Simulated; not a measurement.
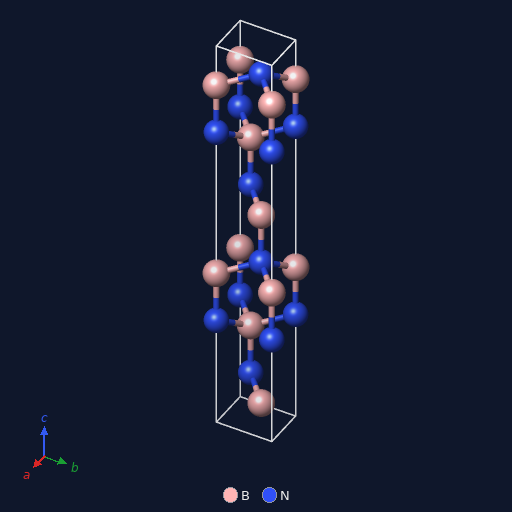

System: BN, space group F-43m (No. 216). The picture shows the cell.

Starting cell:
```xyz
12
Lattice="1.8130 -1.8130 0.0000 1.8130 0.0000 -1.8130 7.2520 7.2520 7.2520" Properties=species:S:1:pos:R:3 pbc="T T T"
B     2.8703   -0.7557   -0.7557
B     6.4963    6.4963    6.4963
B     2.8703    1.0573    1.0573
B     6.4963    2.8703    2.8703
B     2.8703    2.8703    2.8703
B     6.4963    4.6833    4.6833
N     5.5898    1.9638    1.9638
N     5.5898    0.1508    0.1508
N     5.5898    3.7768    3.7768
N     9.2158    5.5898    5.5898
N     5.5898    5.5898    5.5898
N     1.9638    0.1508    0.1508
```

Method: rigid opening of a crystal across a plane by lengthening cell vector c along the normal, one cut a cell, unrelaxed, by plane-wave density functional theory with PAW datasets, free energies less that of the undisturbed cell; scalar-relativistic. Level: LDA, no spin polarisation.

```json
{"setting": "wave cutoff", "value": "420 eV"}
{"setting": "k mesh", "value": "10×10×2"}
{"setting": "occupations", "value": "Gaussian"}
{"setting": "smearing width", "value": "0.05 eV"}
{"setting": "k shift", "value": "(0, 0, 0) (mesh steps)"}
{"setting": "start", "value": "as given"}
{"setting": "height of the cut", "value": "0 (fraction of cell vector c)"}
```

Predict the separation energy and traction against opening. The opening takes the values −0.30, −0.15, 0.00, 0.25, 0.50, 0.75, 1.00, 1.50, 2.00, 3.00, 4.50, 6.00 Å.

The energy levels off at about 15000 mJ/m², the work of separating the two rigid halves, or 7510 mJ/m² for each new face on average. The energy rises on both sides of the starting structure, which is therefore the lowest of these points. The separation energy is 4048.8 mJ/m² at opening −0.30 Å and 15020.4 mJ/m² at 6.00 Å; the lowest computed point is at opening 0.00 Å (0.0 mJ/m²). The traction goes from −378 GPa at opening −0.30 Å to 0 GPa at 6.00 Å, not monotonically, with a high of 100 GPa at 0.50 Å. The greatest sampled traction is 99.6 GPa.

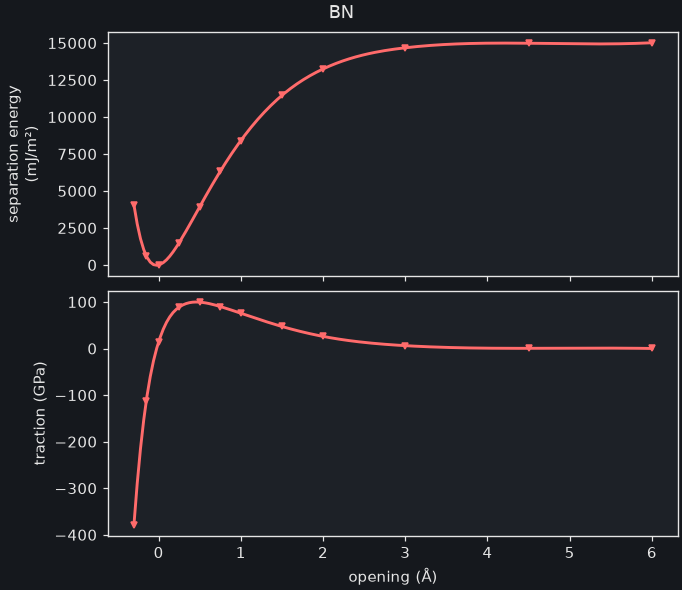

Caveats: gap closes along the scan on a mesh chosen for the insulator; no spin polarisation, a magnetic state may lie lower; reference crystal is not relaxed.

Timing: 12 of the runs behind this (LDA single point; inputs of 12 atoms) needed 1.3 to 6.5 s of wall time each (median 1.9 s), on 2 threads of Intel Xeon 6975P-C (Granite Rapids). Launch command: `dft run input.yaml --threads 2 --pin off --max-ram 5120MiB --backend cpu --events-out ev --progress --plain --runs-dir out`. The hosts were shared with other jobs. The program was a development build.
